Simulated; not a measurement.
# Single-point calculation, with input and output: HfS2

System: HfS2 (3 atoms in the cell).
Method: DFT, PBEsol, all-electron LAPW, Dirac equation with spin-orbit coupling; levels at fixed fractional wave vectors of a strained or displaced cell.

The structure derives from a Materials Project entry. It belongs to a series of runs on one base structure; here: film at in-plane strain +0.005. Figures and captions count atoms from 1; the log counts them from 0 in places.

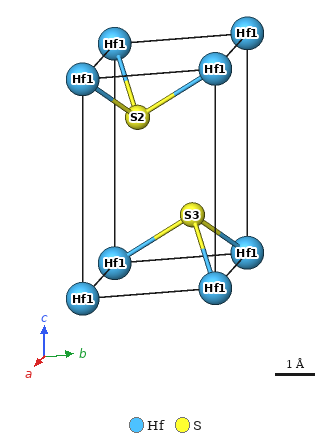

**Figure 1.** The structure (ball-and-stick view of the cell of the calculation, seen slightly off an axis; atoms are numbered from 1 in the order of the input). Near neighbours in the crystal (not all of them lie inside the picture): Hf has 6 S at 2.53 Å; S has 3 Hf at 2.53 Å.

## Input
```yaml
crystal:
  lattice:
    - [3.61035026735, 0.0, 0.0]
    - [-1.80517513368, 3.12665504809, 0.0]
    - [0.0, 0.0, 5.93064321377]
  atoms:
    - { symbol: Hf, position: [0.0, 0.0, 0.0] }
    - { symbol: S, position: [0.666666666667, 0.333333333333, 0.757132953485] }
    - { symbol: S, position: [0.333333333333, 0.666666666667, 0.242867046515] }
kpoints:
  mp_grid: { grid: [6, 6, 4] }
scf:
  occupations: { method: fixed }
  convergence: { dr2_threshold: 1.0e-10 }
hamiltonian:
  xc: pbesol
  pseudopotentials: { kind: all_electron, lapw: { basis_error: 0.0005 } }
magnetization:
  noncollinear: true
  spin_orbit: true
output:
  forces: true
  stress: true
  eigenstates:
    kpoints:
      - [0.0, 0.0, 0.0]
      - [0.5, -0.5, 0.5]
      - [0.0, 0.5, 0.5]
      - [0.5, 0.0, -0.5]
      - [0.0, 0.0, -0.5]
      - [-0.5, 0.0, 0.0]
      - [-0.5, 0.5, 0.0]
      - [0.0, -0.5, 0.0]
  eigenvalues: true
```

Hardware: 1 thread of AMD EPYC (Zen 5), 64 GiB of memory available, shared host.

Command:
```bash
dft run input.yaml --threads 1 --pin off --max-ram 3072MiB --backend cpu --events-out ev --progress --plain --runs-dir out
```

## The program's output
```
LAPW: plane waves up to 8.558 Å⁻¹, error target 5.0e-4 eV per atom; Dirac's equation on spinors; S in spheres of 1.080 Å, 14 of its electrons in bands; Hf in spheres of 1.454 Å, 42 of its electrons in bands (how accurate: hamiltonian.pseudopotentials.lapw.basis_error, Limitations)
Engine: dft, x86_64-unknown-linux-gnu
Pseudopotentials: kind: all_electron
Pseudopotential: Hf, LAPW, valence charge 42, lapw/all_electron/dirac/gaussian/Hf, Dirac's equation, gaussian nucleus
Pseudopotential: S, LAPW, valence charge 14, lapw/all_electron/dirac/gaussian/S, Dirac's equation, gaussian nucleus
Functional definition: PBEsol
  exchange = pbesol_x
  correlation = pbesol_c
davidson cushion auto → on  (no smearing: the cushion is to keep the highest requested band from converging to the state above it; pin scf.eigensolver.cushion to override)
non-collinear run that drives no moment, with spin-orbit: no starting moment large enough to seed its density (crystal.atoms[].spin), no starting occupations that ask for one, no magnetisation constraint and no magnetic field, so the semilocal B_xc is pinned to zero
Crystal: 3 atoms, lattice volume = 66.947 Å³
Basis set: ecut = 279.06102696228237 eV, 701 PW (Γ), exchange–correlation at level 2
Bands: 84, of which v1, the nominal top of the filled ones, is band 70 counted from 1 (69 counted from 0)
Symmetry: 12 space group operations + 12 with time reversal
Magnetic group: BNS 164.86 (UNI 1316), of the structure as read, at distance tolerance 4.1e-5 Å
k-points: 24 of 144
Non-local potential: Hf, projectors of the file, none
Non-local potential: S, projectors of the file, none
Initial density: superposition of atomic densities (chi_scale 0.1, normalization cell, long waves kept (reshape's long-wave potential 0.17 eV rms))
Initial wavefunctions: plane waves of lowest kinetic energy (no species holds an atomic orbital)
Functional: x = pbesol(κ = 0.804, μ = 0.12345679012345678), c = pbesol(β = 0.046)
iter 1 solved again at ethr=2.89e-3 eV; its pass at ethr=1.00e-1 eV (dr2=2.02e0 eV) is discarded
SCF iter   1: F=—  HF=-432354.215368 eV  |F-HF|=—  |Δ(HF+E_count)|=         —  Δρ=4.57e-2  dr2=2.02e0  dr2_m=0.00e0 (ungated)  ethr=2.89e-3  |M|=0.00e0 ∫|m|=0.00e0 μB  β_m=0.30  ⟨swp⟩=2.0  Hψ=13022  notcnv=0
preconditioner: auto → Resta (q_TF=auto, 2.749 Å⁻¹)  ε∞=4.1  [insulator: Δε(μ)=1.841 eV  Ē_g=15.122 eV  n_scr=22 (ndim 8)  ℏωp=26.5 eV  f_vac=0.172  ε∞_Penn≈4.1]
spin=Noncollinear: Resta preconditioning applied to the charge; magnetization (m_x, m_y, m_z) channels mix plain (no charge-response kernel on spin).
SCF iter   2: F=—  HF=-432353.637986 eV  |F-HF|=—  |Δ(HF+E_count)|=   5.77e-1  Δρ=2.85e-2  dr2=7.54e-1  dr2_m=0.00e0 (ungated)  ethr=2.89e-3  |M|=0.00e0 ∫|m|=0.00e0 μB  β_m=0.42  ⟨swp⟩=2.1  Hψ=5934  notcnv=0
SCF iter   3: F=—  HF=-432353.429938 eV  |F-HF|=—  |Δ(HF+E_count)|=   2.08e-1  Δρ=1.18e-2  dr2=1.27e-1  dr2_m=0.00e0 (ungated)  ethr=1.08e-3  |M|=0.00e0 ∫|m|=0.00e0 μB  β_m=0.49  ⟨swp⟩=2.2  Hψ=5744  notcnv=0
SCF iter   4: F=—  HF=-432353.411127 eV  |F-HF|=—  |Δ(HF+E_count)|=         —  Δρ=4.64e-3  dr2=1.86e-2  dr2_m=0.00e0 (ungated)  ethr=1.82e-4  |M|=0.00e0 ∫|m|=0.00e0 μB  β_m=0.52  ⟨swp⟩=2.6  Hψ=6103  notcnv=0
the basis was enlarged: its passes take 2.3 MiB over the memory plan, 1 of 1 planned eigensolver slots
SCF iter   5: F=—  HF=-432353.408212 eV  |F-HF|=—  |Δ(HF+E_count)|=   2.92e-3  Δρ=1.60e-3  dr2=2.57e-3  dr2_m=0.00e0 (ungated)  ethr=2.66e-5  |M|=0.00e0 ∫|m|=0.00e0 μB  β_m=0.67  ⟨swp⟩=3.0  Hψ=6190  notcnv=0
iter 6 solved again at ethr=2.22e-7 eV; its pass at ethr=3.67e-6 eV (dr2=1.55e-4 eV) is discarded
SCF iter   6: F=—  HF=-432353.408969 eV  |F-HF|=—  |Δ(HF+E_count)|=   7.57e-4  Δρ=4.26e-4  dr2=1.55e-4  dr2_m=0.00e0 (ungated)  ethr=2.22e-7  |M|=0.00e0 ∫|m|=0.00e0 μB  β_m=0.79  ⟨swp⟩=2.0  Hψ=10715  notcnv=0
SCF iter   7: F=—  HF=-432353.409078 eV  |F-HF|=—  |Δ(HF+E_count)|=   1.09e-4  Δρ=1.71e-4  dr2=2.76e-5  dr2_m=0.00e0 (ungated)  ethr=2.22e-7  |M|=0.00e0 ∫|m|=0.00e0 μB  β_m=0.88  ⟨swp⟩=3.2  Hψ=6573  notcnv=0
SCF iter   8: F=—  HF=-432353.409115 eV  |F-HF|=—  |Δ(HF+E_count)|=   3.70e-5  Δρ=5.01e-5  dr2=2.87e-6  dr2_m=0.00e0 (ungated)  ethr=3.94e-8  |M|=0.00e0 ∫|m|=0.00e0 μB  β_m=0.94  ⟨swp⟩=3.8  Hψ=6677  notcnv=0
SCF iter   9: F=—  HF=-432353.409120 eV  |F-HF|=—  |Δ(HF+E_count)|=   4.71e-6  Δρ=1.57e-5  dr2=4.15e-7  dr2_m=0.00e0 (ungated)  ethr=4.10e-9  |M|=0.00e0 ∫|m|=0.00e0 μB  β_m=0.97  ⟨swp⟩=4.0  Hψ=6863  notcnv=0
SCF iter  10: F=—  HF=-432353.409120 eV  |F-HF|=—  |Δ(HF+E_count)|=   1.96e-7  Δρ=3.60e-6  dr2=1.64e-8  dr2_m=0.00e0 (ungated)  ethr=5.93e-10  |M|=0.00e0 ∫|m|=0.00e0 μB  β_m=0.98  ⟨swp⟩=3.6  Hψ=6590  notcnv=0
SCF iter  11: F=—  HF=-432353.409120 eV  |F-HF|=—  |Δ(HF+E_count)|=   1.47e-8  Δρ=8.88e-7  dr2=7.82e-10  dr2_m=0.00e0 (ungated)  ethr=2.57e-11 (applied; sched 2.34e-11)  |M|=0.00e0 ∫|m|=0.00e0 μB  β_m=0.92  ⟨swp⟩=3.9  Hψ=6734  notcnv=0
SCF iter  12: F=—  HF=-432353.409120 eV  |F-HF|=—  |Δ(HF+E_count)|=  1.75e-10  Δρ=3.53e-7  dr2=1.15e-10  dr2_m=0.00e0 (ungated)  ethr=2.35e-11 (applied; sched 1.12e-12)  |M|=0.00e0 ∫|m|=0.00e0 μB  β_m=0.96  ⟨swp⟩=3.0  Hψ=6160  notcnv=0
SCF iter  13: F=—  HF=-432353.409120 eV  |F-HF|=—  |Δ(HF+E_count)|=   1.22e-9  Δρ=8.72e-8  dr2=6.84e-12  dr2_m=0.00e0 (ungated)  ethr=2.28e-11 (applied; sched 1.00e-12)  |M|=0.00e0 ∫|m|=0.00e0 μB  β_m=0.74  ⟨swp⟩=2.0  Hψ=6072  notcnv=0
SCF iter  14: F=-432353.409120 eV  HF=-432353.409120 eV  |F-HF|=1.75e-10  |Δ(HF+E_count)|=  6.98e-10  Δρ=6.00e-8  dr2=4.18e-12  dr2_m=0.00e0 (ungated)  ethr=2.28e-11 (applied; sched 1.00e-12)  |M|=0.00e0 ∫|m|=0.00e0 μB  ⟨swp⟩=2.0  Hψ=6072  notcnv=0
SCF 1 converged in 14 iterations: F = -432353.409120 eV  dr2 = 4.18e-12
```

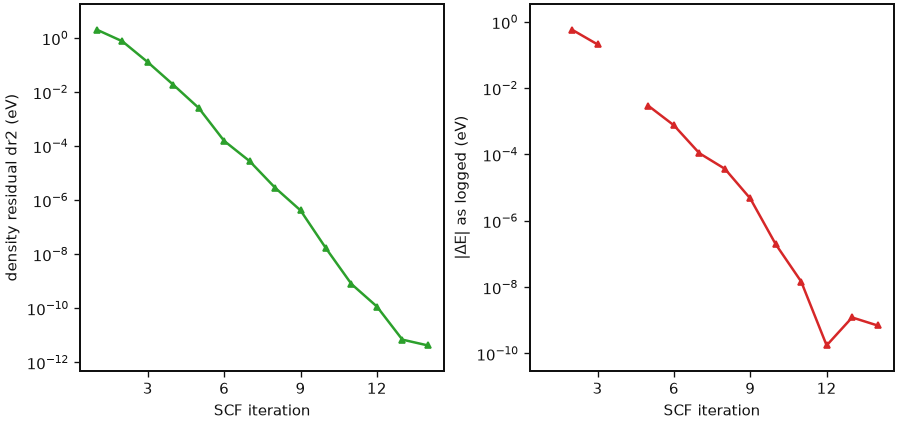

**Figure 2.** Convergence of the self-consistent field: density residual dr2 and size of the energy change against the SCF iteration. The residual falls at every step.

```
NSCF: frozen V_eff on 8 k-points
SCF converged after 14 iterations
Magnetization: |M| = 0.0000 μB,  M = (+0.0000, +0.0000, +0.0000) μB
Absolute magnetization: 0.0000 μB (∫|m|)
  site 0: m = (+0.0000, +0.0000, +0.0000) μB, |m| = 0.0000 μB  (R = 1.45 Å)
  site 1: m = (+0.0000, +0.0000, +0.0000) μB, |m| = 0.0000 μB  (R = 1.08 Å)
  site 2: m = (+0.0000, +0.0000, +0.0000) μB, |m| = 0.0000 μB  (R = 1.08 Å)
Free energy (F): -432353.409120 eV
Harris-Foulkes:  -432353.409120 eV  (|F-HF|=1.75e-10)
Internal energy: -432353.409120 eV  (E = F + TS)
E sigma→0 (E₀):  -432353.409120 eV
Fermi energy:    9.590163 eV
--- Per-component energies (eV) ---
  E_band       = -6754.485809
  E_kinetic    = 480929.172313
  E_xc         = -9669.543599
  E_electrostatic = -903613.037833  (all electrons and nuclei)
  E_smearing   = -0.000000  (= −TS)
  E_closure    = 0.000000  (closes the sum)
  E_atoms      = -432331.974514  (free atoms, spherical and without spin; not in F)
  Σ components = -432353.409120   (vs F -432353.409120, Δ=0.00e0)
  Basis errors (estimates in eV, not in F): energy 2.6e-4 per atom: plane waves 2.4e-4 (1.4e-4 summed), levels above the bands 0.0e0, relativity 1.2e-8, radial functions 2.2e-5, core shells 1.6e-8; eigenvalues (radial functions only) 1.2e-6; not estimated: angular momenta, meshes, grids; target (lapw.basis_error) 5.0e-4; muffin-tin radii S 1.080 Å, Hf 1.454 Å
--- Forces (eV/Å), atoms counted from 1 ---
  atom   1  Hf     0.00000000    -0.00000000     0.00000000
  atom   2  S      0.00000000     0.00000000     0.01108197
  atom   3  S     -0.00000000    -0.00000000    -0.01108197
  max |Σ_I F_I| component: 2.31e-18 eV/Å
--- Stress (GPa, compression-positive) ---
       -0.707644       0.000000       0.000000
        0.000000      -0.707644      -0.000000
        0.000000      -0.000000      -0.053411
  P = ⅓ Tr σ = -0.4896 GPa (-4.896 kbar)
--- Band table (eV; the first three rows and the last of 24) ---
  k-point 0: bands = ["-405.5147", "-405.5147", "-347.0232", "-347.0232", "-347.0231", "-347.0231", "-197.8479", "-197.8479", "-197.8474", "-197.8474", "-194.5044", "-194.5044", "-194.5044", "-194.5044", "-187.1455", "-187.1455", "-187.1302", "-187.1302", "-187.1294", "-187.1294", "-140.3968", "-140.3968", "-140.3968", "-140.3968", "-139.1382", "-139.1382", "-139.1382", "-139.1382", "-139.1379", "-139.1379", "-139.1379", "-139.1379", "-52.2446", "-52.2446", "-26.5785", "-26.5785", "-18.8668", "-18.8668", "-18.7608", "-18.7608", "-3.6040", "-3.6040", "-3.1954", "-3.1954", "-3.1636", "-3.1636", "-3.1583", "-3.1583", "-1.9636", "-1.9636", "-1.4268", "-1.4268", "-1.4139", "-1.4139", "-1.4138", "-1.4138", "-1.2582", "-1.2582", "4.7135", "4.7135", "6.7203", "6.7203", "6.7571", "6.7571", "9.3997", "9.3997", "9.5785", "9.5785", "9.5902", "9.5902", "11.4278", "11.4278", "11.4749", "11.4749", "12.1327", "12.1327", "14.9588", "14.9588", "14.9763", "14.9763", "15.0507", "15.0507", "15.2008", "15.2008"]
  k-point 1: bands = ["-405.5147", "-405.5147", "-347.0232", "-347.0232", "-347.0231", "-347.0231", "-197.8479", "-197.8479", "-197.8474", "-197.8474", "-194.5044", "-194.5044", "-194.5044", "-194.5044", "-187.1455", "-187.1455", "-187.1302", "-187.1302", "-187.1294", "-187.1294", "-140.3968", "-140.3968", "-140.3968", "-140.3968", "-139.1382", "-139.1382", "-139.1382", "-139.1382", "-139.1379", "-139.1379", "-139.1379", "-139.1379", "-52.2446", "-52.2446", "-26.5785", "-26.5785", "-18.8669", "-18.8669", "-18.7608", "-18.7608", "-3.5083", "-3.5083", "-3.1978", "-3.1978", "-3.1636", "-3.1636", "-3.1584", "-3.1584", "-2.0965", "-2.0965", "-1.4268", "-1.4268", "-1.4140", "-1.4140", "-1.4138", "-1.4138", "-1.3006", "-1.3006", "5.1570", "5.1570", "6.7375", "6.7375", "6.7748", "6.7748", "8.6548", "8.6548", "9.3903", "9.3903", "9.5267", "9.5267", "11.4240", "11.4240", "11.4539", "11.4539", "12.3309", "12.3309", "15.1742", "15.1742", "15.2383", "15.2383", "15.3593", "15.3593", "15.7892", "15.7892"]
  k-point 2: bands = ["-405.5147", "-405.5147", "-347.0232", "-347.0232", "-347.0231", "-347.0231", "-197.8479", "-197.8479", "-197.8474", "-197.8474", "-194.5044", "-194.5044", "-194.5044", "-194.5044", "-187.1455", "-187.1455", "-187.1302", "-187.1302", "-187.1294", "-187.1294", "-140.3968", "-140.3968", "-140.3968", "-140.3968", "-139.1382", "-139.1382", "-139.1382", "-139.1382", "-139.1379", "-139.1379", "-139.1379", "-139.1379", "-52.2446", "-52.2446", "-26.5785", "-26.5785", "-18.8671", "-18.8671", "-18.7608", "-18.7608", "-3.3864", "-3.3864", "-3.2045", "-3.2045", "-3.1636", "-3.1636", "-3.1584", "-3.1584", "-2.2583", "-2.2583", "-1.4268", "-1.4268", "-1.4142", "-1.4142", "-1.4137", "-1.4137", "-1.3312", "-1.3312", "5.8089", "5.8089", "6.7552", "6.7552", "6.7931", "6.7931", "7.7109", "7.7109", "9.3280", "9.3280", "9.4647", "9.4647", "11.4099", "11.4099", "11.4328", "11.4328", "12.4179", "12.4179", "15.3900", "15.3900", "15.4562", "15.4562", "15.5996", "15.5996", "16.8893", "16.8893"]
  k-point 23: bands = ["-405.5147", "-405.5147", "-347.0232", "-347.0232", "-347.0231", "-347.0231", "-197.8479", "-197.8479", "-197.8474", "-197.8474", "-194.5044", "-194.5044", "-194.5044", "-194.5044", "-187.1455", "-187.1455", "-187.1302", "-187.1302", "-187.1294", "-187.1294", "-140.3968", "-140.3968", "-140.3968", "-140.3968", "-139.1382", "-139.1382", "-139.1382", "-139.1382", "-139.1379", "-139.1379", "-139.1379", "-139.1379", "-52.2365", "-52.2365", "-26.6209", "-26.6209", "-18.9532", "-18.9532", "-18.8863", "-18.8863", "-3.1808", "-3.1808", "-3.1661", "-3.1661", "-3.1614", "-3.1614", "-2.0900", "-2.0900", "-1.9335", "-1.9335", "-1.4236", "-1.4236", "-1.4145", "-1.4145", "-1.3741", "-1.3741", "-1.3253", "-1.3253", "5.6507", "5.6507", "5.7583", "5.7583", "5.8594", "5.8594", "7.3393", "7.3393", "7.7000", "7.7000", "7.7065", "7.7065", "12.2671", "12.2671", "12.7576", "12.7576", "12.9840", "12.9840", "15.8052", "15.8052", "15.8362", "15.8362", "17.6974", "17.6974", "18.1682", "18.1682"]
```

## Key numbers

- outcome: converged
- space group (tolerance 0.01 Å): P-3m1 (164)
- electrons in bands (core shells apart): 70
- free energy: −432353.4091 eV
- Fermi energy: 9.590 eV
- gap on the k-point mesh: 0.93 eV
- net moment of the cell: 0.00 μB
- integrated absolute moment: 0.00 μB
- pressure: −0.49 GPa
- largest force (length of the vector): 0.011 eV/Å
- wall time: 86 s
- peak memory: 0.7 GiB
